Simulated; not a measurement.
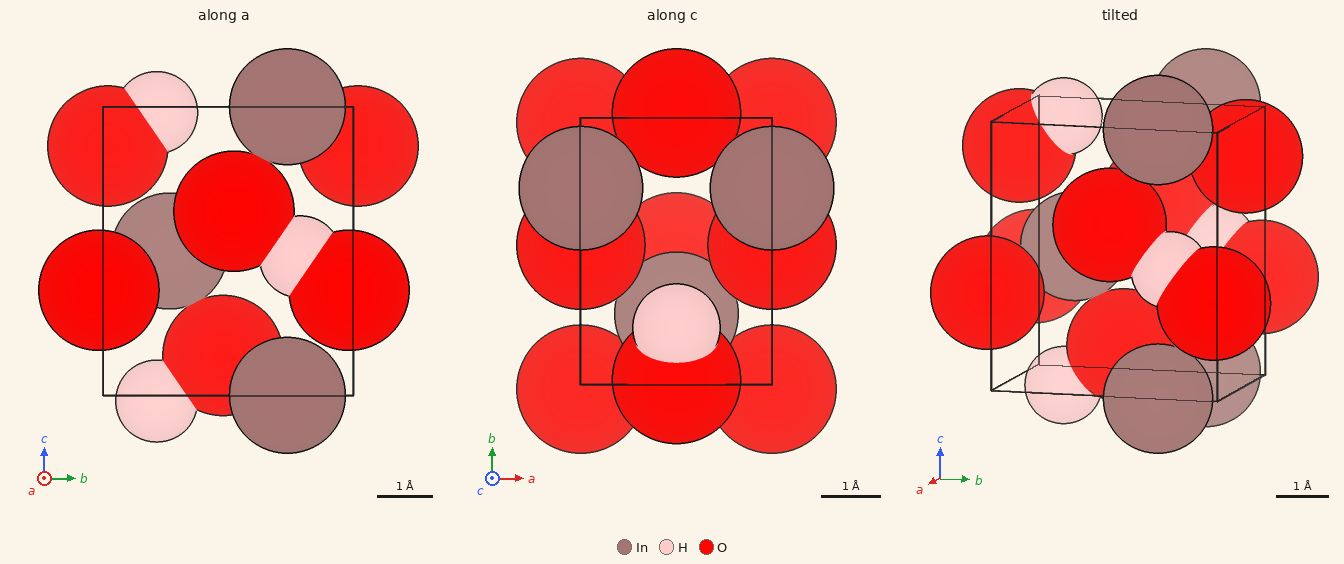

View along the a axis, along the c axis and slightly off an axis, drawn as a space-filling model. The conventional unit cell is drawn as a box.

What is the chemical formula?

Answer. InHO2. The cell holds 2 In, 2 H, 4 O, counting shared atoms by their share.

What kind of lattice is this?

Answer. Primitive orthorhombic.

Identify the space group.

Answer. Pmn2_1 (No. 31), with In on 2a, H on 2a, O on 2a and O on 2a.

Its origin is a structure based on an entry of the Crystallography Open Database. Earlier steps of the study may have refined or changed the cell and positions. It went into a calculation with the program.

At this level of theory the cell isn't at rest (compressed, at 5 GPa and force components up to 0.7 eV/Å), so its distances can differ from those at equilibrium, the more so the softer the solid.

Cost: the PBE+D3(BJ) single point behind this (8 atoms in its input) took 2.9 s on 2 threads of Arm Neoverse V2, with a peak memory of 0.34 GiB. The host was shared, and the program was a development build.
